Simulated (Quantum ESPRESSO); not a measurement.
# Run report: Pd, phonon calculation (part 1 of 2)

Pd (1 atom in the cell), computed with Kohn-Sham DFT of a periodic cell, PBEsol, GBRV 1.5 PBEsol, no spin polarisation (Quantum ESPRESSO 7.5).

The structure derives from a Materials Project entry.

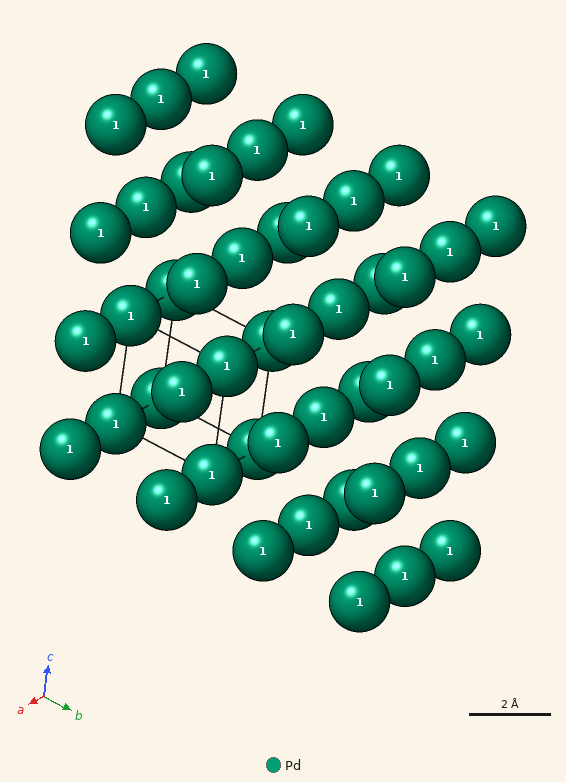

Fig. 1: The structure as given in the input (spheres-only view of the cell of the calculation, repeated 2 × 3 × 3, seen slightly off an axis; atoms are numbered from 1 in the order of the input).

**Input file**
```
&CONTROL
  calculation = 'scf'
  prefix = 'pwscf'
  outdir = './tmp'
  pseudo_dir = './pseudo'
  tprnfor = .true.
  tstress = .true.
  disk_io = 'low'
/
&SYSTEM
  ibrav = 0
  nat = 1
  ntyp = 1
  ecutwfc = 45
  ecutrho = 360
  nbnd = 14
  occupations = 'smearing'
  smearing = 'gaussian'
  degauss = 0.01999163
/
&ELECTRONS
  conv_thr = 2d-10
  electron_maxstep = 120
  mixing_beta = 0.5
/
ATOMIC_SPECIES
Pd   106.4200 pd_pbesol_v1.4.uspp.F.UPF
CELL_PARAMETERS angstrom
  -1.5722810000    1.5722810000    1.5722810000
   1.5722810000   -1.5722810000    1.5722810000
   1.5722810000    1.5722810000   -1.5722810000
ATOMIC_POSITIONS angstrom
Pd     0.0000000000    0.0000000000    0.0000000000
K_POINTS automatic
12 12 12 0 0 0
```

**File scf2.in**
```
&CONTROL
  calculation = 'scf'
  prefix = 'pwscf'
  outdir = './tmp'
  pseudo_dir = './pseudo'
  tprnfor = .true.
  tstress = .true.
  disk_io = 'low'
/
&SYSTEM
  ibrav = 0
  nat = 1
  ntyp = 1
  ecutwfc = 45
  ecutrho = 360
  nbnd = 14
  occupations = 'smearing'
  smearing = 'gaussian'
  degauss = 0.01999163
/
&ELECTRONS
  conv_thr = 1d-13
  electron_maxstep = 120
  mixing_beta = 0.5
  startingpot = 'file'
  startingwfc = 'file'
/
ATOMIC_SPECIES
Pd   106.4200 pd_pbesol_v1.4.uspp.F.UPF
CELL_PARAMETERS angstrom
  -1.5722810000    1.5722810000    1.5722810000
   1.5722810000   -1.5722810000    1.5722810000
   1.5722810000    1.5722810000   -1.5722810000
ATOMIC_POSITIONS angstrom
Pd     0.0000000000    0.0000000000    0.0000000000
K_POINTS automatic
12 12 12 0 0 0
```

**File ph.in**
```
phonons of Pd
&INPUTPH
  prefix = 'pwscf'
  outdir = './tmp'
  tr2_ph = 1d-16
  fildyn = 'dyn'
  niter_ph = 60
  alpha_mix(1) = 0.4
/
0.0000000000 0.8660254038 0.0000000000
```

Machine: 1 thread of Arm Neoverse V1, 24 GiB of memory available, shared host.

Launch command:
```bash
OMP_NUM_THREADS=1 pw.x -in pw.in > pw.out
OMP_NUM_THREADS=1 pw.x -in scf2.in > scf2.out
OMP_NUM_THREADS=1 ph.x -in ph.in > ph.out
```

**What the program printed**
```
This program is part of the open-source Quantum ESPRESSO suite
     for quantum simulation of materials; please cite
         "P. Giannozzi et al., J. Phys.:Condens. Matter 21 395502 (2009);
         "P. Giannozzi et al., J. Phys.:Condens. Matter 29 465901 (2017);
         "P. Giannozzi et al., J. Chem. Phys. 152 154105 (2020);
          URL
     in publications or presentations arising from this work. More details at

     Message from routine setup:
     using ibrav=0 with symmetry is DISCOURAGED, use correct ibrav instead

     G-vector sticks info
     --------------------
     sticks:   dense  smooth     PW     G-vecs:    dense   smooth      PW
     Sum         713     345    139                12113     4213    1061

     Using Slab Decomposition

     bravais-lattice index     =            0
     lattice parameter (alat)  =       5.1462  a.u.
     unit-cell volume          =     104.9173 (a.u.)^3
     number of atoms/cell      =            1
     number of atomic types    =            1
     number of electrons       =        16.00
     number of Kohn-Sham states=           14
     kinetic-energy cutoff     =      45.0000  Ry
     charge density cutoff     =     360.0000  Ry
     scf convergence threshold =      2.0E-10
     mixing beta               =       0.5000
     number of iterations used =            8  plain     mixing
     Exchange-correlation= SLA  PW   PSX  PSC
                           (   1   4  10   8   0   0   0)

     celldm(1)=   5.146236  celldm(2)=   0.000000  celldm(3)=   0.000000
     celldm(4)=   0.000000  celldm(5)=   0.000000  celldm(6)=   0.000000

     crystal axes: (cart. coord. in units of alat)
               a(1) = (  -0.577350   0.577350   0.577350 )
               a(2) = (   0.577350  -0.577350   0.577350 )
               a(3) = (   0.577350   0.577350  -0.577350 )

     reciprocal axes: (cart. coord. in units 2 pi/alat)
               b(1) = ( -0.000000  0.866025  0.866025 )
               b(2) = (  0.866025 -0.000000  0.866025 )
               b(3) = (  0.866025  0.866025  0.000000 )

     PseudoPot. # 1 for Pd read from file:
     pd_pbesol_v1.4.uspp.F.UPF
     Pseudo is Ultrasoft + core correction, Zval = 16.0
     Generated by new atomic code, or converted to UPF format
     Using radial grid of  887 points,  6 beta functions with:
                l(1) =   0
                l(2) =   0
                l(3) =   1
                l(4) =   1
                l(5) =   2
                l(6) =   2
     Q(r) pseudized with  8 coefficients,  rinner =    1.130   1.130   1.130
                                                       1.130   1.130

     atomic species   valence    mass     pseudopotential
     Pd               16.00   106.42000     Pd( 1.00)

     48 Sym. Ops., with inversion, found

   Cartesian axes

     site n.     atom                  positions (alat units)
         1        Pd     tau(   1) = (   0.0000000   0.0000000   0.0000000  )

     number of k points=    72  Gaussian smearing, width (Ry)=  0.0200
                       cart. coord. in units 2pi/alat
        k(    1) = (   0.0000000   0.0000000   0.0000000), wk =   0.0011574
        k(    2) = (   0.0721688   0.0721688   0.0000000), wk =   0.0138889
        k(    3) = (   0.1443376   0.1443376   0.0000000), wk =   0.0138889
        k(    4) = (   0.2165064   0.2165064   0.0000000), wk =   0.0138889
        k(    5) = (   0.2886751   0.2886751   0.0000000), wk =   0.0138889
        k(    6) = (   0.3608439   0.3608439   0.0000000), wk =   0.0138889
        k(    7) = (  -0.4330127  -0.4330127   0.0000000), wk =   0.0069444
        k(    8) = (   0.1443376   0.0721688   0.0721688), wk =   0.0277778
        k(    9) = (   0.2165064   0.1443376   0.0721688), wk =   0.0555556
        k(   10) = (   0.2886751   0.2165064   0.0721688), wk =   0.0555556
        k(   11) = (   0.3608439   0.2886751   0.0721688), wk =   0.0555556
        k(   12) = (   0.4330127   0.3608439   0.0721688), wk =   0.0555556
        k(   13) = (   0.2886751   0.1443376   0.1443376), wk =   0.0277778
        k(   14) = (   0.3608439   0.2165064   0.1443376), wk =   0.0555556
        k(   15) = (   0.4330127   0.2886751   0.1443376), wk =   0.0555556
        k(   16) = (   0.5051815   0.3608439   0.1443376), wk =   0.0277778
        k(   17) = (   0.4330127   0.2165064   0.2165064), wk =   0.0277778
        k(   18) = (   0.5051815   0.2886751   0.2165064), wk =   0.0555556
        k(   19) = (   0.5773503   0.2886751   0.2886751), wk =   0.0092593
        k(   20) = (   0.1443376   0.1443376   0.1443376), wk =   0.0092593
        k(   21) = (   0.2165064   0.2165064   0.1443376), wk =   0.0277778
        k(   22) = (   0.2886751   0.2886751   0.1443376), wk =   0.0277778
        k(   23) = (   0.3608439   0.3608439   0.1443376), wk =   0.0277778
        k(   24) = (   0.4330127   0.4330127   0.1443376), wk =   0.0138889
        k(   25) = (  -0.0000000  -0.0000000   0.1443376), wk =   0.0069444
        k(   26) = (   0.2886751   0.2165064   0.2165064), wk =   0.0277778
        k(   27) = (   0.3608439   0.2886751   0.2165064), wk =   0.0555556
        k(   28) = (   0.4330127   0.3608439   0.2165064), wk =   0.0555556
        k(   29) = (   0.0000000  -0.0721688   0.2165064), wk =   0.0277778
        k(   30) = (   0.4330127   0.2886751   0.2886751), wk =   0.0277778
        k(   31) = (   0.5051815   0.3608439   0.2886751), wk =   0.0277778
        k(   32) = (   0.0000000  -0.1443376   0.2886751), wk =   0.0277778
        k(   33) = (   0.0721688  -0.0721688   0.2886751), wk =   0.0277778
        k(   34) = (  -0.0000000  -0.2165064   0.3608439), wk =   0.0277778
        k(   35) = (   0.0721688  -0.1443376   0.3608439), wk =   0.0555556
        k(   36) = (   0.0000000  -0.2886751   0.4330127), wk =   0.0277778
        k(   37) = (   0.0721688  -0.2165064   0.4330127), wk =   0.0555556
        k(   38) = (   0.1443376  -0.1443376   0.4330127), wk =   0.0277778
        k(   39) = (  -0.8660254  -0.3608439  -0.3608439), wk =   0.0138889
        k(   40) = (  -0.7938566  -0.2886751  -0.3608439), wk =   0.0555556
        k(   41) = (  -0.7216878  -0.2165064  -0.3608439), wk =   0.0555556
        k(   42) = (  -0.7216878  -0.2886751  -0.2886751), wk =   0.0277778
        k(   43) = (  -0.6495191  -0.2165064  -0.2886751), wk =   0.0277778
        k(   44) = (   0.2886751   0.2886751   0.2886751), wk =   0.0092593
        k(   45) = (   0.3608439   0.3608439   0.2886751), wk =   0.0277778
        k(   46) = (   0.4330127   0.4330127   0.2886751), wk =   0.0138889
        k(   47) = (   0.0000000   0.0000000   0.2886751), wk =   0.0069444
        k(   48) = (   0.4330127   0.3608439   0.3608439), wk =   0.0277778
        k(   49) = (   0.0000000  -0.0721688   0.3608439), wk =   0.0277778
        k(   50) = (  -0.0000000  -0.1443376   0.4330127), wk =   0.0277778
        k(   51) = (   0.0721688  -0.0721688   0.4330127), wk =   0.0277778
        k(   52) = (   0.0000000  -0.2165064   0.5051815), wk =   0.0277778
        k(   53) = (   0.0721688  -0.1443376   0.5051815), wk =   0.0555556
        k(   54) = (  -0.8660254  -0.2886751  -0.2886751), wk =   0.0138889
        k(   55) = (  -0.7938566  -0.2165064  -0.2886751), wk =   0.0555556
        k(   56) = (  -0.7216878  -0.1443376  -0.2886751), wk =   0.0277778
        k(   57) = (  -0.7216878  -0.2165064  -0.2165064), wk =   0.0277778
        k(   58) = (   0.4330127   0.4330127   0.4330127), wk =   0.0023148
        k(   59) = (   0.0000000   0.0000000   0.4330127), wk =   0.0069444
        k(   60) = (  -0.0000000  -0.0721688   0.5051815), wk =   0.0277778
        k(   61) = (   0.0000000  -0.1443376   0.5773503), wk =   0.0277778
        k(   62) = (   0.0721688  -0.0721688   0.5773503), wk =   0.0277778
        k(   63) = (  -0.8660254  -0.2165064  -0.2165064), wk =   0.0138889
        k(   64) = (  -0.7938566  -0.1443376  -0.2165064), wk =   0.0555556
        k(   65) = (  -0.7216878  -0.1443376  -0.1443376), wk =   0.0092593
        k(   66) = (  -0.0000000  -0.0000000   0.5773503), wk =   0.0069444
        k(   67) = (   0.0000000  -0.0721688   0.6495191), wk =   0.0277778
        k(   68) = (  -0.8660254  -0.1443376  -0.1443376), wk =   0.0138889
        k(   69) = (  -0.7938566  -0.0721688  -0.1443376), wk =   0.0277778
        k(   70) = (   0.0000000   0.0000000   0.7216878), wk =   0.0069444
        k(   71) = (  -0.8660254  -0.0721688  -0.0721688), wk =   0.0138889
        k(   72) = (  -0.8660254  -0.8660254  -0.8660254), wk =   0.0011574

     Dense  grid:    12113 G-vectors     FFT dimensions: (  32,  32,  32)

     Smooth grid:     4213 G-vectors     FFT dimensions: (  24,  24,  24)

     Initial potential from superposition of free atoms

     starting charge      15.5000, renormalised to      16.0000

     negative rho (up, down):  7.593E-02 0.000E+00
     Starting wfcs are   12 randomized atomic wfcs +    2 random wfcs

     Self-consistent Calculation

     iteration #  1     ecut=    45.00 Ry     beta= 0.50
     Davidson diagonalization with overlap
     ethr =  1.00E-02,  avg # of iterations =  4.5

     negative rho (up, down):  7.617E-02 0.000E+00

     total energy              =    -198.25433283 Ry
     estimated scf accuracy    <       1.22405767 Ry

     iteration #  2     ecut=    45.00 Ry     beta= 0.50
     Davidson diagonalization with overlap
     ethr =  7.65E-03,  avg # of iterations =  2.0

     negative rho (up, down):  7.653E-02 0.000E+00

     total energy              =    -198.59430402 Ry
     estimated scf accuracy    <       0.19872635 Ry

     iteration #  3     ecut=    45.00 Ry     beta= 0.50
     Davidson diagonalization with overlap
     ethr =  1.24E-03,  avg # of iterations =  1.9

     negative rho (up, down):  7.684E-02 0.000E+00

     total energy              =    -198.63571279 Ry
     estimated scf accuracy    <       0.00153973 Ry

     iteration #  4     ecut=    45.00 Ry     beta= 0.50
     Davidson diagonalization with overlap
     ethr =  9.62E-06,  avg # of iterations =  2.7

     negative rho (up, down):  7.696E-02 0.000E+00

     total energy              =    -198.63592882 Ry
     estimated scf accuracy    <       0.00009006 Ry

     iteration #  5     ecut=    45.00 Ry     beta= 0.50
     Davidson diagonalization with overlap
     ethr =  5.63E-07,  avg # of iterations =  1.4

     negative rho (up, down):  7.710E-02 0.000E+00

     total energy              =    -198.63594350 Ry
     estimated scf accuracy    <       0.00000141 Ry

     iteration #  6     ecut=    45.00 Ry     beta= 0.50
     Davidson diagonalization with overlap
     ethr =  8.79E-09,  avg # of iterations =  1.7

     negative rho (up, down):  7.710E-02 0.000E+00

     total energy              =    -198.63594362 Ry
     estimated scf accuracy    <       0.00000012 Ry

     iteration #  7     ecut=    45.00 Ry     beta= 0.50
     Davidson diagonalization with overlap
     ethr =  7.39E-10,  avg # of iterations =  2.0

     negative rho (up, down):  7.710E-02 0.000E+00

     total energy              =    -198.63594364 Ry
     estimated scf accuracy    <          7.2E-10 Ry

     iteration #  8     ecut=    45.00 Ry     beta= 0.50
     Davidson diagonalization with overlap
     ethr =  4.47E-12,  avg # of iterations =  2.1

     negative rho (up, down):  7.710E-02 0.000E+00

     End of self-consistent calculation

          k = 0.0000 0.0000 0.0000 (   555 PWs)   bands (ev):

   -32.2033 -32.2033 -32.2033  10.4039  14.5105  14.5105  14.5105  16.3817
    16.3817  37.1076  37.1076  37.1076  44.4240  44.4241

          k = 0.0722 0.0722 0.0000 (   543 PWs)   bands (ev):

   -32.2271 -32.2115 -32.2031  10.6584  14.4280  14.5142  14.6878  16.2886
    16.3885  36.7681  37.0843  37.3737  42.7468  43.4890

          k = 0.1443 0.1443 0.0000 (   539 PWs)   bands (ev):

   -32.2918 -32.2340 -32.2027  11.3536  14.2090  14.5275  15.1954  16.1222
    16.4123  35.2312  36.5308  38.0920  41.8698  41.8837

          k = 0.2165 0.2165 0.0000 (   543 PWs)   bands (ev):

   -32.3795 -32.2647 -32.2023  12.1618  13.9238  14.7690  15.9547  16.0775
    16.4578  32.3592  35.1875  39.0434  39.3571  41.4558

          k = 0.2887 0.2887 0.0000 (   549 PWs)   bands (ev):

   -32.4662 -32.2952 -32.2018  12.4590  13.6532  15.8155  16.2152  16.5193
    16.8142  29.0925  33.8138  37.0241  39.9411  41.6622

          k = 0.3608 0.3608 0.0000 (   537 PWs)   bands (ev):

   -32.5290 -32.3175 -32.2014  12.3724  13.4633  16.2482  16.5755  17.5313
    17.6168  26.1719  32.8745  35.3861  40.5505  42.0464

          k =-0.4330-0.4330 0.0000 (   528 PWs)   bands (ev):

   -32.5519 -32.3256 -32.2013  12.3072  13.3954  16.3041  16.5985  17.8183
    18.6557  24.7407  32.5449  34.7865  40.7614  42.2690

          k = 0.1443 0.0722 0.0722 (   550 PWs)   bands (ev):

   -32.2721 -32.2201 -32.2090  11.1390  14.3362  14.4186  15.0718  16.1382
    16.4234  36.0112  36.6837  37.7362  41.2255  42.0225

          k = 0.2165 0.1443 0.0722 (   539 PWs)   bands (ev):

   -32.3457 -32.2468 -32.2110  11.9471  14.0976  14.3953  15.7842  16.0071
    16.4960  33.9793  35.3425  38.3519  39.0739  42.1439

          k = 0.2887 0.2165 0.0722 (   539 PWs)   bands (ev):

   -32.4283 -32.2813 -32.2111  12.5542  13.8139  14.8254  16.0431  16.5273
    16.8234  30.8089  33.9943  36.8097  39.5610  43.1448

          k = 0.3608 0.2887 0.0722 (   535 PWs)   bands (ev):

   -32.4987 -32.3117 -32.2110  12.5757  13.5839  15.7685  16.2323  16.7282
    18.0232  27.6119  32.8917  35.1841  40.3696  43.0947

          k = 0.4330 0.3608 0.0722 (   533 PWs)   bands (ev):
```

Time and hardware: the PBEsol phonon run behind this took 81 s of wall time on one thread of Arm Neoverse V1. The machine was shared with other jobs.
